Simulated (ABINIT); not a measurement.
## Run report: Cu, geometry relaxation (part 3 of 4)

Continued. System: Cu (2 atoms in the cell). Method: Kohn-Sham DFT of a periodic cell, PBEsol, JTH PAW PBE v2.0, no spin polarisation (ABINIT 10.8.3); cutoff 707.5 eV, 7×7×7 k-mesh, fermi-dirac of 0.05 eV. The structure derives from a Materials Project entry.

Geometry of the input (Å; fractional positions):
```
1.2185  -3.9764  0.0000
1.2185  3.9764  0.0000
0.0000  0.0000  2.4755
Cu 0.8661  0.1339  0.7500
Cu 0.1339  0.8661  0.2500
```

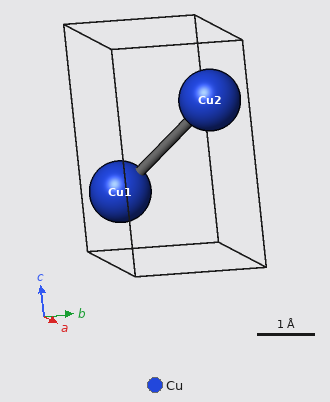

Figure 1. The geometry at step 4 of the log (ball-and-stick view of the reduced cell, seen slightly off an axis; atoms are numbered from 1 in the order of the input).

The program's output, continued
```
     iter   Etot(hartree)      deltaE(h)  residm     nres2
 ETOT  1  -395.69214856814    -3.957E+02 1.810E-04 1.425E-02
 ETOT  2  -395.69217158380    -2.302E-05 6.402E-07 2.756E-02
 ETOT  3  -395.69213825462     3.333E-05 1.756E-05 1.006E-03
 ETOT  4  -395.69213787983     3.748E-07 3.700E-07 2.666E-05
 ETOT  5  -395.69213792781    -4.799E-08 4.108E-07 3.245E-06
 ETOT  6  -395.69213792442     3.396E-09 1.734E-08 6.959E-07
 ETOT  7  -395.69213792401     4.115E-10 2.504E-08 4.758E-09
 ETOT  8  -395.69213792403    -2.018E-11 2.352E-09 4.897E-10

 At SCF step    8       nres2   =  4.90E-10 < tolvrs=  1.00E-09 =>converged.

 Cartesian components of stress tensor (hartree/bohr^3)
  sigma(1 1)=  5.85667659E-07  sigma(3 2)=  0.00000000E+00
  sigma(2 2)=  9.89744065E-07  sigma(3 1)=  0.00000000E+00
  sigma(3 3)=  2.70882916E-06  sigma(2 1)=  0.00000000E+00

--- !ResultsGS
iteration_state: {dtset: 1, itime: 7, icycle: 1, }
comment   : Summary of ground state results
lattice_vectors:
- [  2.3122401,  -7.3905508,   0.0000000, ]
- [  2.3122401,   7.3905508,   0.0000000, ]
- [  0.0000000,   0.0000000,   4.7131521, ]
lattice_lengths: [   7.74382,    7.74382,    4.71315, ]
lattice_angles: [ 90.000,  90.000, 145.254, ] # degrees, (23, 13, 12)
lattice_volume:   1.6108355E+02
convergence: {deltae: -2.018E-11, res2:  4.897E-10, residm:  2.352E-09, diffor: null, }
etotal    :  -3.95692138E+02
entropy   :   0.00000000E+00
fermie    :   2.49744380E-01
cartesian_stress_tensor: # hartree/bohr^3
- [  5.85667659E-07,   0.00000000E+00,   0.00000000E+00, ]
- [  0.00000000E+00,   9.89744065E-07,   0.00000000E+00, ]
- [  0.00000000E+00,   0.00000000E+00,   2.70882916E-06, ]
pressure_GPa:  -4.2016E-02
xred      :
- [  8.6566E-01,   1.3434E-01,   7.5000E-01, Cu]
- [  1.3434E-01,   8.6566E-01,   2.5000E-01, Cu]
cartesian_forces: # hartree/bohr
- [  5.48801877E-20,   2.40894152E-04,   6.42717614E-29, ]
- [ -5.48801877E-20,  -2.40894152E-04,  -6.42717614E-29, ]
force_length_stats: {min:   2.40894152E-04, max:   2.40894152E-04, mean:   2.40894152E-04, }
...

 Integrated electronic density in atomic spheres:
 ------------------------------------------------
 Atom  Sphere_radius  Integrated_density
    1        2.00090         17.38776061
    2        2.00090         17.38776061

---OUTPUT-----------------------------------------------------------------------

 Cartesian coordinates (xcart) [bohr]
  2.31224005603637E+00 -5.40487079960627E+00  3.53486407910350E+00
  2.31224005603637E+00  5.40487079960627E+00  1.17828802636783E+00
 Reduced coordinates (xred)
  8.65660890017531E-01  1.34339109982469E-01  7.50000000000000E-01
  1.34339109982469E-01  8.65660890017531E-01  2.50000000000000E-01
 Cartesian forces (fcart) [Ha/bohr]; max,rms= 2.40894E-04 1.39080E-04 (free atoms)
  5.48801876507474E-20  2.40894152297528E-04  6.42717614085097E-29
 -5.48801876507474E-20 -2.40894152297528E-04 -6.42717614085097E-29
 Gradient of E wrt nuclear positions in reduced coordinates (gred)
  1.78034048088434E-03 -1.78034048088434E-03 -3.02922587604869E-28
 -1.78034048088434E-03  1.78034048088434E-03  3.02922587604869E-28
 Scale of Primitive Cell (acell) [bohr]
  7.74381662188204E+00  7.74381662188204E+00  4.71315210547133E+00
 Real space primitive translations (rprimd) [bohr]
  2.31224005603637E+00 -7.39055084527517E+00  0.00000000000000E+00
  2.31224005603637E+00  7.39055084527517E+00  0.00000000000000E+00
  0.00000000000000E+00  0.00000000000000E+00  4.71315210547133E+00
 Unitary Cell Volume (ucvol) [Bohr^3]=  1.61083545883994E+02
 Angles (23,13,12)= [degrees]
  9.00000000000000E+01  9.00000000000000E+01  1.45253915383469E+02
 Lengths [Bohr]
  7.74381662188204E+00  7.74381662188204E+00  4.71315210547133E+00
 Stress tensor in cartesian coordinates (strten) [Ha/bohr^3]
  5.85667659466771E-07  0.00000000000000E+00  0.00000000000000E+00
  0.00000000000000E+00  9.89744065121867E-07  0.00000000000000E+00
  0.00000000000000E+00  0.00000000000000E+00  2.70882915820447E-06
 Total energy (etotal) [Ha]= -3.95692137924025E+02

 Difference of energy with previous step (new-old):
           Absolute (Ha)=-3.58169E-07
           Relative     =-9.05172E-10

--- Iteration: ( 8/60) Internal Cycle: (1/1)
--------------------------------------------------------------------------------

---SELF-CONSISTENT-FIELD CONVERGENCE--------------------------------------------

--- !BeginCycle
iteration_state: {dtset: 1, itime: 8, icycle: 1, }
solver: {iscf: 17, nstep: 100, nline: 4, wfoptalg: 10, }
tolerances: {tolvrs: 1.00E-09, }
...

     iter   Etot(hartree)      deltaE(h)  residm     nres2
 ETOT  1  -395.69214128029    -3.957E+02 5.486E-04 5.805E-03
 ETOT  2  -395.69213891730     2.363E-06 2.923E-07 1.046E-03
 ETOT  3  -395.69214115753    -2.240E-06 2.649E-06 2.566E-03
 ETOT  4  -395.69213815964     2.998E-06 1.336E-06 7.066E-06
 ETOT  5  -395.69213817536    -1.572E-08 7.727E-08 2.164E-07
 ETOT  6  -395.69213817506     3.000E-10 1.416E-08 6.860E-08
 ETOT  7  -395.69213817505     6.537E-12 4.865E-09 5.843E-09
 ETOT  8  -395.69213817505     1.080E-12 4.100E-09 7.970E-10

 At SCF step    8       nres2   =  7.97E-10 < tolvrs=  1.00E-09 =>converged.

 Cartesian components of stress tensor (hartree/bohr^3)
  sigma(1 1)=  7.57609722E-07  sigma(3 2)=  0.00000000E+00
  sigma(2 2)=  2.24764699E-06  sigma(3 1)=  0.00000000E+00
  sigma(3 3)=  2.85632591E-06  sigma(2 1)=  0.00000000E+00

--- !ResultsGS
iteration_state: {dtset: 1, itime: 8, icycle: 1, }
comment   : Summary of ground state results
lattice_vectors:
- [  2.3124318,  -7.3913694,   0.0000000, ]
- [  2.3124318,   7.3913694,   0.0000000, ]
- [  0.0000000,   0.0000000,   4.7129726, ]
lattice_lengths: [   7.74466,    7.74466,    4.71297, ]
lattice_angles: [ 90.000,  90.000, 145.255, ] # degrees, (23, 13, 12)
lattice_volume:   1.6110861E+02
convergence: {deltae:  1.080E-12, res2:  7.970E-10, residm:  4.100E-09, diffor: null, }
etotal    :  -3.95692138E+02
entropy   :   0.00000000E+00
fermie    :   2.49678199E-01
cartesian_stress_tensor: # hartree/bohr^3
- [  7.57609722E-07,   0.00000000E+00,   0.00000000E+00, ]
- [  0.00000000E+00,   2.24764699E-06,   0.00000000E+00, ]
- [  0.00000000E+00,   0.00000000E+00,   2.85632591E-06, ]
pressure_GPa:  -5.7485E-02
xred      :
- [  8.6561E-01,   1.3439E-01,   7.5000E-01, Cu]
- [  1.3439E-01,   8.6561E-01,   2.5000E-01, Cu]
cartesian_forces: # hartree/bohr
- [ -2.17867820E-20,   1.07682026E-04,  -0.00000000E+00, ]
- [  2.17867820E-20,  -1.07682026E-04,  -0.00000000E+00, ]
force_length_stats: {min:   1.07682026E-04, max:   1.07682026E-04, mean:   1.07682026E-04, }
...

 Integrated electronic density in atomic spheres:
 ------------------------------------------------
 Atom  Sphere_radius  Integrated_density
    1        2.00090         17.38824300
    2        2.00090         17.38824300

---OUTPUT-----------------------------------------------------------------------

 Cartesian coordinates (xcart) [bohr]
  2.31243177973437E+00 -5.40465069889999E+00  3.53472944041612E+00
  2.31243177973437E+00  5.40465069889999E+00  1.17824314680537E+00
 Reduced coordinates (xred)
  8.65605505126706E-01  1.34394494873295E-01  7.50000000000000E-01
  1.34394494873295E-01  8.65605505126706E-01  2.50000000000000E-01
 Cartesian forces (fcart) [Ha/bohr]; max,rms= 1.07682E-04 6.21702E-05 (free atoms)
 -2.17867820140848E-20  1.07682025994378E-04 -0.00000000000000E+00
  2.17867820140848E-20 -1.07682025994378E-04 -0.00000000000000E+00
 Gradient of E wrt nuclear positions in reduced coordinates (gred)
  7.95917633745403E-04 -7.95917633745403E-04 -0.00000000000000E+00
 -7.95917633745403E-04  7.95917633745403E-04 -0.00000000000000E+00
 Scale of Primitive Cell (acell) [bohr]
  7.74465509892772E+00  7.74465509892772E+00  4.71297258722150E+00
 Real space primitive translations (rprimd) [bohr]
  2.31243177973437E+00 -7.39136941746396E+00  0.00000000000000E+00
  2.31243177973437E+00  7.39136941746396E+00  0.00000000000000E+00
  0.00000000000000E+00  0.00000000000000E+00  4.71297258722150E+00
 Unitary Cell Volume (ucvol) [Bohr^3]=  1.61108608740460E+02
 Angles (23,13,12)= [degrees]
  9.00000000000000E+01  9.00000000000000E+01  1.45254824484847E+02
 Lengths [Bohr]
  7.74465509892771E+00  7.74465509892772E+00  4.71297258722150E+00
 Stress tensor in cartesian coordinates (strten) [Ha/bohr^3]
  7.57609721860342E-07  0.00000000000000E+00  0.00000000000000E+00
  0.00000000000000E+00  2.24764698754376E-06  0.00000000000000E+00
  0.00000000000000E+00  0.00000000000000E+00  2.85632590925344E-06
 Total energy (etotal) [Ha]= -3.95692138175053E+02

 Difference of energy with previous step (new-old):
           Absolute (Ha)=-2.51027E-07
           Relative     =-6.34401E-10

--- Iteration: ( 9/60) Internal Cycle: (1/1)
--------------------------------------------------------------------------------

---SELF-CONSISTENT-FIELD CONVERGENCE--------------------------------------------

--- !BeginCycle
iteration_state: {dtset: 1, itime: 9, icycle: 1, }
solver: {iscf: 17, nstep: 100, nline: 4, wfoptalg: 10, }
tolerances: {tolvrs: 1.00E-09, }
...

     iter   Etot(hartree)      deltaE(h)  residm     nres2
 ETOT  1  -395.69214450652    -3.957E+02 2.120E-02 7.058E-03
 ETOT  2  -395.69215050549    -5.999E-06 3.758E-04 9.520E-03
 ETOT  3  -395.69213914497     1.136E-05 6.154E-05 1.171E-03
 ETOT  4  -395.69213825863     8.863E-07 1.932E-05 4.271E-06
 ETOT  5  -395.69213830146    -4.283E-08 4.637E-06 2.837E-06
 ETOT  6  -395.69213829768     3.774E-09 1.302E-06 1.061E-07
 ETOT  7  -395.69213829780    -1.174E-10 9.548E-07 2.689E-08
 ETOT  8  -395.69213829780     3.411E-13 6.450E-08 1.242E-09
 ETOT  9  -395.69213829780    -6.821E-13 1.426E-09 3.877E-10

 At SCF step    9       nres2   =  3.88E-10 < tolvrs=  1.00E-09 =>converged.

 Cartesian components of stress tensor (hartree/bohr^3)
  sigma(1 1)= -7.19627100E-08  sigma(3 2)=  0.00000000E+00
  sigma(2 2)=  1.22125415E-06  sigma(3 1)=  0.00000000E+00
  sigma(3 3)=  1.33438000E-06  sigma(2 1)=  0.00000000E+00

--- !ResultsGS
iteration_state: {dtset: 1, itime: 9, icycle: 1, }
comment   : Summary of ground state results
lattice_vectors:
- [  2.3125101,  -7.3907917,   0.0000000, ]
- [  2.3125101,   7.3907917,   0.0000000, ]
- [  0.0000000,   0.0000000,   4.7124964, ]
lattice_lengths: [   7.74413,    7.74413,    4.71250, ]
lattice_angles: [ 90.000,  90.000, 145.251, ] # degrees, (23, 13, 12)
lattice_volume:   1.6108520E+02
convergence: {deltae: -6.821E-13, res2:  3.877E-10, residm:  1.426E-09, diffor: null, }
etotal    :  -3.95692138E+02
entropy   :   0.00000000E+00
fermie    :   2.49742610E-01
cartesian_stress_tensor: # hartree/bohr^3
- [ -7.19627100E-08,   0.00000000E+00,   0.00000000E+00, ]
- [  0.00000000E+00,   1.22125415E-06,   0.00000000E+00, ]
- [  0.00000000E+00,   0.00000000E+00,   1.33438000E-06, ]
pressure_GPa:  -2.4357E-02
xred      :
- [  8.6556E-01,   1.3444E-01,   7.5000E-01, Cu]
- [  1.3444E-01,   8.6556E-01,   2.5000E-01, Cu]
cartesian_forces: # hartree/bohr
- [ -4.04881429E-22,   7.64191791E-06,   5.35672536E-30, ]
- [  4.04881429E-22,  -7.64191791E-06,  -5.35672536E-30, ]
force_length_stats: {min:   7.64191791E-06, max:   7.64191791E-06, mean:   7.64191791E-06, }
...

 Integrated electronic density in atomic spheres:
 ------------------------------------------------
 Atom  Sphere_radius  Integrated_density
    1        2.00090         17.38815647
    2        2.00090         17.38815647

---OUTPUT-----------------------------------------------------------------------

 Cartesian coordinates (xcart) [bohr]
  2.31251011835472E+00 -5.40362225336845E+00  3.53437229745099E+00
  2.31251011835472E+00  5.40362225336845E+00  1.17812409915033E+00
 Reduced coordinates (xred)
  8.65564506173099E-01  1.34435493826901E-01  7.50000000000000E-01
  1.34435493826901E-01  8.65564506173099E-01  2.50000000000000E-01
 Cartesian forces (fcart) [Ha/bohr]; max,rms= 7.64192E-06 4.41206E-06 (free atoms)
 -4.04881429207781E-22  7.64191791041286E-06  5.35672536222588E-30
  4.04881429207781E-22 -7.64191791041286E-06 -5.35672536222588E-30
 Gradient of E wrt nuclear positions in reduced coordinates (gred)
  5.64798236450897E-05 -5.64798236450897E-05 -2.52435489670724E-29
 -5.64798236450897E-05  5.64798236450897E-05  2.52435489670724E-29
 Scale of Primitive Cell (acell) [bohr]
  7.74412715222715E+00  7.74412715222715E+00  4.71249639660132E+00
 Real space primitive translations (rprimd) [bohr]
  2.31251011835472E+00 -7.39079172364969E+00  0.00000000000000E+00
  2.31251011835472E+00  7.39079172364969E+00  0.00000000000000E+00
  0.00000000000000E+00  0.00000000000000E+00  4.71249639660132E+00
 Unitary Cell Volume (ucvol) [Bohr^3]=  1.61085196892461E+02
 Angles (23,13,12)= [degrees]
  9.00000000000000E+01  9.00000000000000E+01  1.45251165793212E+02
 Lengths [Bohr]
  7.74412715222715E+00  7.74412715222715E+00  4.71249639660132E+00
 Stress tensor in cartesian coordinates (strten) [Ha/bohr^3]
 -7.19627100270737E-08  0.00000000000000E+00  0.00000000000000E+00
  0.00000000000000E+00  1.22125414855900E-06  0.00000000000000E+00
  0.00000000000000E+00  0.00000000000000E+00  1.33437999752517E-06
 Total energy (etotal) [Ha]= -3.95692138297802E+02

 Difference of energy with previous step (new-old):
           Absolute (Ha)=-1.22750E-07
           Relative     =-3.10215E-10

 At Broyd/MD step   9, gradients are converged :
  max grad (force/stress) = 1.3344E-04 < tolmxf= 2.0000E-04 ha/bohr (free atoms)

================================================================================

 ----iterations are completed or convergence reached----

 Mean square residual over all n,k,spin=   54.322E-13; max=  14.261E-10
 reduced coordinates (array xred) for    2 atoms
       0.865564506173      0.134435493827      0.750000000000
       0.134435493827      0.865564506173      0.250000000000
 rms dE/dt=  4.6116E-05; max dE/dt=  5.6480E-05; dE/dt below (all hartree)
    1       0.000056479824     -0.000056479824     -0.000000000000
    2      -0.000056479824      0.000056479824      0.000000000000

 cartesian coordinates (angstrom) at end:
    1      1.22372765378573    -2.85947375087100     1.87030927338910
    2      1.22372765378573     2.85947375087100     0.62343642446303

 cartesian forces (hartree/bohr) at end:
    1     -0.00000000000000     0.00000764191791     0.00000000000000
    2      0.00000000000000    -0.00000764191791    -0.00000000000000
 frms,max,avg= 4.4120634E-06 7.6419179E-06   0.000E+00  0.000E+00  0.000E+00 h/b

 cartesian forces (eV/Angstrom) at end:
    1     -0.00000000000000     0.00039296321870     0.00000000000000
    2      0.00000000000000    -0.00039296321870    -0.00000000000000
 frms,max,avg= 2.2687742E-04 3.9296322E-04   0.000E+00  0.000E+00  0.000E+00 e/A
 length scales=  7.744127152227  7.744127152227  4.712496396601 bohr
              =  4.098015604514  4.098015604514  2.493745697852 angstroms
 Fermi (or HOMO) energy (eV) =   6.79584   Average Vxc (eV)= -12.05332
 Eigenvalues (   eV  ) for nkpt=  64  k points:
 kpt#   1, nband= 23, wtk=  0.00292, kpt=  0.0000  0.0000  0.0000 (reduced coord)
-105.50858 -105.48769  -63.11226  -63.00447  -62.97933  -62.96174  -62.94934  -62.93352
  -2.56166    1.81893    2.60062    3.12250    3.69926    4.12796    4.44917    4.78102
   4.96430    5.12905    5.40379    6.89735   11.94670   21.09989   25.00538
 prteigrs : prtvol=0 or 1, do not print more k-points.

--- !EnergyTerms
iteration_state     : {dtset: 1, itime: 9, icycle: 1, }
comment             : Components of total free energy in Hartree
kinetic             :  2.19846002987873E+01
hartree             :  8.49156591053828E+01
xc                  : -5.46175264893177E+00
Ewald energy        : -2.39361530956558E+02
psp_core            :  1.75564218645700E+01
local_psp           : -2.10964057645975E+02
PAW spherical_terms : -6.43612951908852E+01
internal            : -3.95691955173610E+02
'-kT*entropy'       : -1.79577898657361E-04
total_energy        : -3.95692134751509E+02
total_energy_eV     : -1.07673315132201E+04
...

--- !EnergyTermsDC
iteration_state     : {dtset: 1, itime: 9, icycle: 1, }
comment             : '"Double-counting" decomposition of free energy'
band_energy         : -4.02664428235650E+01
Ewald energy        : -2.39361530956558E+02
psp_core            :  1.75564218645700E+01
xc_dc               : -8.32998103575489E+01
PAW spherical_terms : -5.03205964468012E+01
internal            : -3.95691958719904E+02
'-kT*entropy'       : -1.79577898657361E-04
total_energy_dc     : -3.95692138297802E+02
total_energy_dc_eV  : -1.07673316097196E+04
...

--- !EnergyTermsWithPAWCore
iteration_state     : {dtset: 1, itime: 9, icycle: 1, }
comment             : 'Components of total free energy, including PAW core contributions'
Total energy        : -3.30728843886251E+03
Total energy DC     : -3.30728844240880E+03
Total energy (eV)   : -8.99959031367553E+04
Total energy DC (eV): -8.99959032332549E+04
...

 rms coord change=  4.6446E-04   atom, delta coord (reduced):
     1       -0.000568843827      0.000568843827      0.000000000000
     2        0.000568843827     -0.000568843827      0.000000000000

 Cartesian components of stress tensor (hartree/bohr^3)
  sigma(1 1)= -7.19627100E-08  sigma(3 2)=  0.00000000E+00
  sigma(2 2)=  1.22125415E-06  sigma(3 1)=  0.00000000E+00
  sigma(3 3)=  1.33438000E-06  sigma(2 1)=  0.00000000E+00

-Cartesian components of stress tensor (GPa)         [Pressure= -2.4357E-02 GPa]
- sigma(1 1)= -2.11721603E-03  sigma(3 2)=  0.00000000E+00
- sigma(2 2)=  3.59305375E-02  sigma(3 1)=  0.00000000E+00
- sigma(3 3)=  3.92588149E-02  sigma(2 1)=  0.00000000E+00

== END DATASET(S) ==============================================================
================================================================================

 -outvars: echo values of variables after computation  --------
            acell      7.7441271522E+00  7.7441271522E+00  4.7124963966E+00 Bohr
           etotal     -3.9569213830E+02
            fcart     -4.0488142921E-22  7.6419179104E-06  5.3567253622E-30
                       4.0488142921E-22 -7.6419179104E-06 -5.3567253622E-30
            rprim      2.9861468864E-01 -9.5437375683E-01  0.0000000000E+00
                       2.9861468864E-01  9.5437375683E-01  0.0000000000E+00
                       0.0000000000E+00  0.0000000000E+00  1.0000000000E+00
           strten     -7.1962710027E-08  1.2212541486E-06  1.3343799975E-06
                       0.0000000000E+00  0.0000000000E+00  0.0000000000E+00
           xangst      1.2237276538E+00 -2.8594737509E+00  1.8703092734E+00
                       1.2237276538E+00  2.8594737509E+00  6.2343642446E-01
             xred      8.6556450617E-01  1.3443549383E-01  7.5000000000E-01
                       1.3443549383E-01  8.6556450617E-01  2.5000000000E-01
 Calculation completed.
```

Trajectory as extended XYZ (Å, eV, eV/Å), 9 frames, from step=0 to step=8
```
2
Lattice="1.2185 -3.9764 0.0000 1.2185 3.9764 0.0000 0.0000 0.0000 2.4755" Properties=species:S:1:pos:R:3:forces:R:3 step=0 energy=-10767.32812
Cu    1.2185   -2.9118    1.8566    0.0000   0.0298   0.0000
Cu    1.2185    2.9118    0.6189    0.0000  -0.0298   0.0000
2
Lattice="1.2183 -3.9650 0.0000 1.2183 3.9650 0.0000 0.0000 0.0000 2.4755" Properties=species:S:1:pos:R:3:forces:R:3 step=1 energy=-10767.32918
Cu    1.2183   -2.9031    1.8566    0.0000   0.0270   0.0000
Cu    1.2183    2.9031    0.6189    0.0000  -0.0270   0.0000
2
Lattice="1.2188 -3.9297 0.0000 1.2188 3.9297 0.0000 0.0000 0.0000 2.4790" Properties=species:S:1:pos:R:3:forces:R:3 step=2 energy=-10767.33080
Cu    1.2188   -2.8762    1.8592    0.0000   0.0200   0.0000
Cu    1.2188    2.8762    0.6197    0.0000  -0.0200   0.0000
2
Lattice="1.2199 -3.9221 0.0000 1.2199 3.9221 0.0000 0.0000 0.0000 2.4826" Properties=species:S:1:pos:R:3:forces:R:3 step=3 energy=-10767.33112
Cu    1.2199   -2.8701    1.8620    0.0000   0.0202   0.0000
Cu    1.2199    2.8701    0.6207    0.0000  -0.0202   0.0000
2
Lattice="1.2232 -3.9082 0.0000 1.2232 3.9082 0.0000 0.0000 0.0000 2.4934" Properties=species:S:1:pos:R:3:forces:R:3 step=4 energy=-10767.33157
Cu    1.2232   -2.8587    1.8700    0.0000   0.0196   0.0000
Cu    1.2232    2.8587    0.6233    0.0000  -0.0196   0.0000
2
Lattice="1.2235 -3.9097 0.0000 1.2235 3.9097 0.0000 0.0000 0.0000 2.4940" Properties=species:S:1:pos:R:3:forces:R:3 step=5 energy=-10767.33159
Cu    1.2235   -2.8596    1.8705    0.0000   0.0170   0.0000
Cu    1.2235    2.8596    0.6235    0.0000  -0.0170   0.0000
2
Lattice="1.2236 -3.9109 0.0000 1.2236 3.9109 0.0000 0.0000 0.0000 2.4941" Properties=species:S:1:pos:R:3:forces:R:3 step=6 energy=-10767.33160
Cu    1.2236   -2.8601    1.8706    0.0000   0.0124   0.0000
Cu    1.2236    2.8601    0.6235    0.0000  -0.0124   0.0000
2
Lattice="1.2237 -3.9113 0.0000 1.2237 3.9113 0.0000 0.0000 0.0000 2.4940" Properties=species:S:1:pos:R:3:forces:R:3 step=7 energy=-10767.33161
Cu    1.2237   -2.8600    1.8705    0.0000   0.0055   0.0000
Cu    1.2237    2.8600    0.6235    0.0000  -0.0055   0.0000
```

Timing: the PBEsol cell relaxation behind this (2 atoms in its input) took 8.8 min (wall time) on one thread of Arm Neoverse V2. Launch command: `abinit run.abi > log 2>&1`. The host was shared, so the time is rough.
